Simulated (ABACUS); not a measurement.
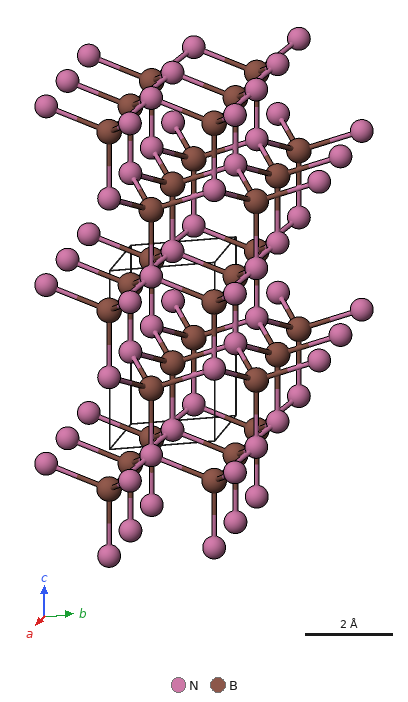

**Figure 1.** The input geometry (ball-and-stick view of the cell of the calculation, repeated 3 × 2 × 2, seen slightly off an axis; bonded neighbours outside the cell are drawn too).

Electronic-structure run of BN (part 1 of 2)

The run: band-structure run of BN (P6₃mc, 4 atoms in the cell). Method and program: Kohn-Sham DFT of a periodic cell, PBE, PseudoDojo NC SR 0.5 PBE standard, no spin polarisation (ABACUS 3.10.1).

The structure derives from a Materials Project entry.

### Input
```
INPUT_PARAMETERS
suffix              BN
calculation         scf
basis_type          pw
pseudo_dir          ./
symmetry            1
dft_functional      pbe
ecutwfc             84
pseudo_rcut         10
nspin               1
nbands              18
ks_solver           dav
smearing_method     fd
smearing_sigma      0.00367493
scf_thr             1e-08
scf_nmax            100
mixing_type         broyden
mixing_beta         0.7
cal_force           1
cal_stress          1
out_chg             1
kpar                4
```

### File STRU
```
ATOMIC_SPECIES
N 14.0070 N.upf
B 10.8100 B.upf

LATTICE_CONSTANT
1.8897261246

LATTICE_VECTORS
2.5539396017 0.0000000000 0.0000000000
-1.2769698009 2.2117765748 0.0000000000
0.0000000000 0.0000000000 4.2268550000

ATOMIC_POSITIONS
Direct

N
0.0
2
0.3333333333 0.6666666667 0.1252760000 1 1 1
0.6666666667 0.3333333333 0.6252760000 1 1 1

B
0.0
2
0.3333333333 0.6666666667 0.4997240000 1 1 1
0.6666666667 0.3333333333 0.9997240000 1 1 1
```

### File KPT
```
K_POINTS
0
Gamma
10 10 5 0 0 0
```

Launch command:
```bash
OMP_NUM_THREADS=1 mpirun -np 4 abacus > log
```

### Log
```
ABACUS v3.10.1

               Atomic-orbital Based Ab-initio Computation at UStc

 ------------------------------------------------------------------------------------

 READING GENERAL INFORMATION
                           global_out_dir = OUT.BN/
                           global_in_card = INPUT
                               pseudo_dir = ./
                              orbital_dir =
                                    DSIZE = 4
                                    GSIZE = 1

 READING UNITCELL INFORMATION
                                    ntype = 2
                  lattice constant (Bohr) = 1.88973
              lattice constant (Angstrom) = 1

 READING ATOM TYPE 1
                               atom label = N
                      L=0, number of zeta = 1
                      L=1, number of zeta = 1
                      L=2, number of zeta = 1
             number of atom for this type = 2

 READING ATOM TYPE 2
                               atom label = B
                      L=0, number of zeta = 1
                      L=1, number of zeta = 1
                      L=2, number of zeta = 1
             number of atom for this type = 2

                        TOTAL ATOM NUMBER = 4
DIRECT COORDINATES
    atom                   x                   y                   z     mag                  vx                  vy                  vz
taud_N1            0.3333333333        0.6666666667        0.1252760000  0.0000        0.0000000000        0.0000000000        0.0000000000
taud_N2            0.6666666667        0.3333333333        0.6252760000  0.0000        0.0000000000        0.0000000000        0.0000000000
taud_B1            0.3333333333        0.6666666667        0.4997240000  0.0000        0.0000000000        0.0000000000        0.0000000000
taud_B2            0.6666666667        0.3333333333        0.9997240000  0.0000        0.0000000000        0.0000000000        0.0000000000

                          Volume (Bohr^3) = 161.126
                             Volume (A^3) = 23.8764

 Lattice vectors: (Cartesian coordinate: in unit of a_0)
             +2.55394                  +0                  +0
             -1.27697            +2.21178                  +0
                   +0                  +0            +4.22685
 Reciprocal vectors: (Cartesian coordinate: in unit of 2 pi/a_0)
            +0.391552           +0.226063                  -0
                   -0           +0.452125                  -0
                   +0                  -0           +0.236583
 The esolver type has been set to : ksdft_pw

                PAO radial cut off (Bohr) = 10

 Read in pseudopotential file is N.upf
                     pseudopotential type = NC
          exchange-correlation functional = PBE
                 nonlocal core correction = 1
                        valence electrons = 5
                                     lmax = 1
                           number of zeta = 2
                     number of projectors = 4
                           L of projector = 0
                           L of projector = 0
                           L of projector = 1
                           L of projector = 1
                PAO radial cut off (Bohr) = 10

 Read in pseudopotential file is B.upf
                     pseudopotential type = NC
          exchange-correlation functional = PBE
                 nonlocal core correction = 1
                        valence electrons = 3
                                     lmax = 1
                           number of zeta = 2
                     number of projectors = 4
                           L of projector = 0
                           L of projector = 0
                           L of projector = 1
                           L of projector = 1
     initial pseudo atomic orbital number = 16

 SETUP THE ELECTRONS NUMBER
             electron number of element N = 5
       total electron number of element N = 10
             electron number of element B = 3
       total electron number of element B = 6
            AUTOSET number of electrons:  = 16
                           occupied bands = 8
                                   NBANDS = 18
                                   NLOCAL = 36

 SETUP THE PLANE WAVE BASIS
 energy cutoff for charge/potential (unit:Ry) = 336
            fft grid for charge/potential = [ 30, 30, 48 ]
                        fft grid division = [ 1, 1, 1 ]
        big fft grid for charge/potential = [ 30, 30, 48 ]
                                     nbxx = 43200
                                     nrxx = 43200

 SETUP PLANE WAVES FOR CHARGE/POTENTIAL
                    number of plane waves = 16733
                         number of sticks = 547

 PARALLEL PW FOR CHARGE/POTENTIAL
     PROC   COLUMNS(POT)             PW
        1            547          16733
 --------------- sum -------------------
        1            547          16733
                            number of |g| = 867
                                  max |g| = 30.3608
                                  min |g| = 0

----------- Double Check Mixing Parameters Begin ------------
mixing_type: broyden
mixing_beta: 0.7
mixing_gg0: 1
mixing_gg0_min: 0.1
mixing_ndim: 8
----------- Double Check Mixing Parameters End ------------

 LATTICE VECTORS: (CARTESIAN COORDINATE: IN UNIT OF A0)
             +2.55394                  +0                  +0
             -1.27697            +2.21178                  +0
                   +0                  +0            +4.22685
                       right hand lattice = 1
                                   NORM_A = 2.55394
                                   NORM_B = 2.55394
                                   NORM_C = 4.22685
                           ALPHA (DEGREE) = 90
                           BETA  (DEGREE) = 90
                           GAMMA (DEGREE) = 120

 The lattice vectors have been changed (STRU_SIMPLE.cif)

(for optimal symmetric configuration:)
                             BRAVAIS TYPE = 4
                     BRAVAIS LATTICE NAME = 04. Hexagonal cell
                                    ibrav = 4
                                    IBRAV = 4
                                  BRAVAIS = HEXAGONAL CELL
                       LATTICE CONSTANT A = 2.55394
                                C/A RATIO = 1.65503
Original cell was already a primitive cell.
                        ROTATION MATRICES = 24
              PURE POINT GROUP OPERATIONS = 6
                   SPACE GROUP OPERATIONS = 12
                                       C2 = 0
                                       C3 = 2
                                       C4 = 0
                                       C6 = 0
                                       S1 = 3
                                       S3 = 0
                                       S4 = 0
                                       S6 = 0
                              POINT GROUP = C_3v
                                       C2 = 1
                                       C3 = 2
                                       C4 = 0
                                       C6 = 2
                                       S1 = 6
                                       S3 = 0
                                       S4 = 0
                                       S6 = 0
               POINT GROUP IN SPACE GROUP = C_6v

 SETUP K-POINTS
                                    nspin = 1
                   Input type of k points = Monkhorst-Pack(Gamma)
                                   nkstot = 500
                       right hand lattice = 1
(for reciprocal lattice: )
                             BRAVAIS TYPE = 4
                     BRAVAIS LATTICE NAME = 04. Hexagonal cell
                                    ibrav = 4
                       right hand lattice = 1
(for k-lattice: )
                             BRAVAIS TYPE = 4
                     BRAVAIS LATTICE NAME = 04. Hexagonal cell
                                    ibrav = 4
                       right hand lattice = 1
                        ROTATION MATRICES = 24
                               nkstot_ibz = 42
K-POINTS REDUCTION ACCORDING TO SYMMETRY
     IBZ    DIRECT_X    DIRECT_Y    DIRECT_Z  WEIGHT  ibz2bz
       1  0.00000000  0.00000000  0.00000000  0.0020       0
       2 -0.10000000  0.10000000  0.00000000  0.0120       1
       3 -0.20000000  0.20000000  0.00000000  0.0120       2
       4 -0.30000000  0.30000000  0.00000000  0.0120       3
       5 -0.40000000  0.40000000  0.00000000  0.0120       4
       6  0.50000000  0.50000000  0.00000000  0.0060       5
       7 -0.10000000  0.20000000  0.00000000  0.0120      11
       8 -0.20000000  0.30000000  0.00000000  0.0240      12
       9 -0.30000000  0.40000000  0.00000000  0.0240      13
      10  0.50000000  0.40000000  0.00000000  0.0240      14
      11 -0.20000000  0.40000000  0.00000000  0.0120      22
      12  0.50000000  0.30000000  0.00000000  0.0240      23
      13  0.40000000  0.40000000  0.00000000  0.0120      24
      14  0.40000000  0.30000000  0.00000000  0.0120      33
      15  0.00000000  0.00000000  0.20000000  0.0040     100
      16 -0.10000000  0.10000000  0.20000000  0.0240     101
      17 -0.20000000  0.20000000  0.20000000  0.0240     102
      18 -0.30000000  0.30000000  0.20000000  0.0240     103
      19 -0.40000000  0.40000000  0.20000000  0.0240     104
      20  0.50000000  0.50000000  0.20000000  0.0120     105
      21 -0.10000000  0.20000000  0.20000000  0.0240     111
      22 -0.20000000  0.30000000  0.20000000  0.0480     112
      23 -0.30000000  0.40000000  0.20000000  0.0480     113
      24  0.50000000  0.40000000  0.20000000  0.0480     114
      25 -0.20000000  0.40000000  0.20000000  0.0240     122
      26  0.50000000  0.30000000  0.20000000  0.0480     123
      27  0.40000000  0.40000000  0.20000000  0.0240     124
      28  0.40000000  0.30000000  0.20000000  0.0240     133
      29  0.00000000  0.00000000  0.40000000  0.0040     200
      30 -0.10000000  0.10000000  0.40000000  0.0240     201
[... 12 further k points ...]

                               nkstot now = 42
[... K-POINTS DIRECT COORDINATES: 42 rows ...]

           k-point number in this process = 11
       minimum distributed K point number = 10
[... stars of the k points ...]

[... K-POINTS CARTESIAN COORDINATES: 11 rows ...]

[... K-POINTS DIRECT COORDINATES: 11 rows ...]

 SETUP PLANE WAVES FOR WAVE FUNCTIONS
     energy cutoff for wavefunc (unit:Ry) = 84
              fft grid for wave functions = [ 30, 30, 48 ]
                    number of plane waves = 3075
                         number of sticks = 169

 PARALLEL PW FOR WAVE FUNCTIONS
     PROC   COLUMNS(POT)             PW
        1            169           3075
 --------------- sum -------------------
        1            169           3075

 SETUP NONLOCAL PSEUDOPOTENTIALS IN PLANE WAVE BASIS
 N non-local projectors:
 projector 1 L=0
 projector 2 L=0
 projector 3 L=1
 projector 4 L=1
 B non-local projectors:
 projector 1 L=0
 projector 2 L=0
 projector 3 L=1
 projector 4 L=1
      TOTAL NUMBER OF NONLOCAL PROJECTORS = 32

 Init Non-Local PseudoPotential table :
 Init Non-Local-Pseudopotential done.

                                     npwx = 2110

 Make real space PAO into reciprocal space.
       max mesh points in Pseudopotential = 1001
     dq(describe PAO in reciprocal space) = 0.01
                                    max q = 1104

 number of pseudo atomic orbitals for N is 2
WARNING: norm of atomic wavefunction # 2 of atomic type N is 0.999999, renormalized

 number of pseudo atomic orbitals for B is 2
WARNING: norm of atomic wavefunction # 2 of atomic type B is 0.999877, renormalized

 -------------------------------------------
 SELF-CONSISTENT
 -------------------------------------------
                                 init_chg = atomic

 PW ALGORITHM --------------- ION=   1  ELEC=   1--------------------------------

 Density error is 0.425926809706
                          Error Threshold = 0.01
----------------------------------------------------------
     Energy           Rydberg                 eV
----------------------------------------------------------
 E_KohnSham     -53.4953706281       -727.8418571639
 E_Harris       -51.3926973058       -699.2335189479
 E_Fermi        0.8955102028         12.1840413746
```

The PBE band structure behind this (4 atoms in its input) took 6.5 s of wall time on 4 MPI ranks of Intel Xeon Platinum 8375C (Ice Lake). The host was shared, so the time is rough.
